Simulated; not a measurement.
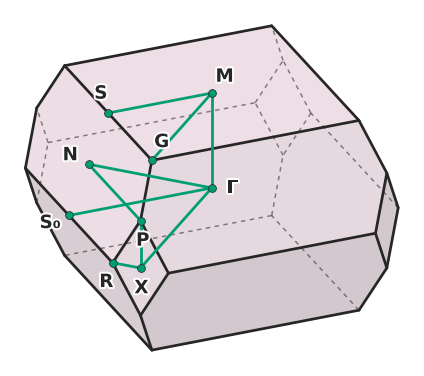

Crystal: ScAg2, the end point of a relaxation at a target pressure of -3 GPa with DFT PBEsol, scalar-relativistic, plane waves, PAW. The figure shows the first Brillouin zone with its special points and a band path. Geometry calculated from the standardised cell; symmetry tolerance 0.002 Å.

Labels and path follow the convention of Hinuma et al. (2017), as computed by seekpath.

Question: Name the Bravais lattice of the crystal.

Answer: A body-centred tetragonal lattice (tI; extended symbol tI2). The zone is a truncated octahedron in its combinatorial type: 14 faces (6 with 4 edges, 8 with 6 edges), 36 edges, 24 vertices.

Question: Write the standard path through the labelled points.

Answer: Γ–X–P–N–Γ–M–S | S₀–Γ | X–R | G–M

The run behind this (3 atoms in its input) needed 1.9 min on one thread (processor not recorded). The program was a development build.
